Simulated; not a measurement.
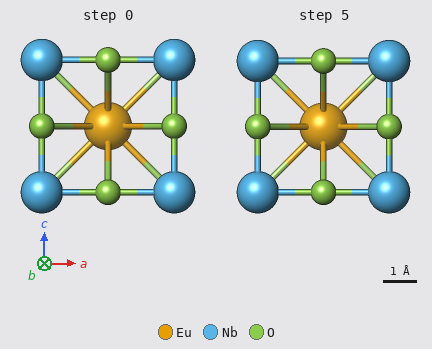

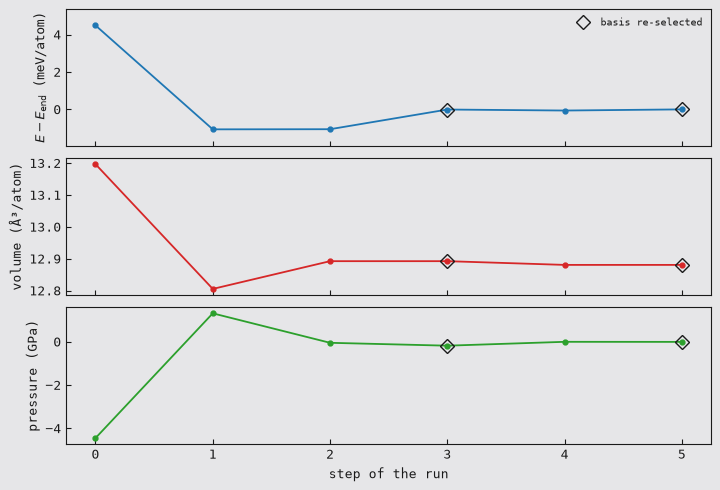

First and last geometry of a relaxation of solid EuNbO$_{3}$ (set up in Pm-3m), with the history of the run. Style: ball-and-stick. Shown: the cell of the calculation, along the b axis.

Theory: DFT PBEsol, scalar-relativistic, plane waves, PAW; settings changed.

The input:
```yaml
crystal:
  lattice:
    - [4.04091151, 0.0, 0.0]
    - [0.0, 4.04091151, 0.0]
    - [0.0, 0.0, 4.04091151]
  atoms:
    - { symbol: Eu, position: [0.5, 0.5, 0.5], spin: 7.44 }
    - { symbol: Nb, position: [0.0, 0.0, 0.0], spin: -0.25 }
    - { symbol: O, position: [0.5, 0.0, 0.0] }
    - { symbol: O, position: [0.0, 0.5, 0.0] }
    - { symbol: O, position: [0.0, 0.0, 0.5] }
basis:
  ecutwfc: 420
  precision: f64
kpoints:
  mp_grid: { grid: [8, 8, 8] }
hamiltonian:
  xc: pbesol
scf:
  occupations: { method: gaussian, width: 0.05 }
  lower_state_search: "off"
  eigensolver: { kind: davidson }
  algorithm: density_mixing
output:
  forces: true
  eigenvalues: true
  stress: true
magnetization:
  spin_polarized: true
relax:
  adjacent_minimum: "off"
  f_tol: 0.005
  max_steps: 80
  cell: { stress_tol: 0.05 }
```

Command:
```bash
dft run input.yaml --threads 8 --pin off --max-ram 14336MiB --backend cpu --events-out ev --progress --plain --runs-dir out
```

Read the history and describe the run.

Answer. It converged. No atom moves by more than 0.005 Å relative to the cell. The drawn cell changes as follows: a = b = c 4.041 → 4.008 Å (−0.8 %); the volume changes by −2.4 %. Some distances before and after: Eu1–Nb2 3.500 → 3.471 Å, Eu1–O3 2.857 → 2.834 Å, Nb2–O3 2.020 → 2.004 Å. The space group stays Pm-3m (No. 221). After 3 accepted moves (5 points after the start) the energy has fallen by 4.5 meV per atom. All forces vanish by symmetry, so only the cell relaxes. The pressure goes from −4.45 to −0.01 GPa. The SCF was repeated twice at an unchanged geometry on a basis and grid sized afresh for the cell, which shifted the energy by 1.1 meV per atom at most. The run took 7.6 s on 8 threads of Intel(R) Xeon(R) 6975P-C (Granite Rapids) (shared host), peak memory 0.56 GiB.

Limits of the set-up: 4f states are treated without a Hubbard U.
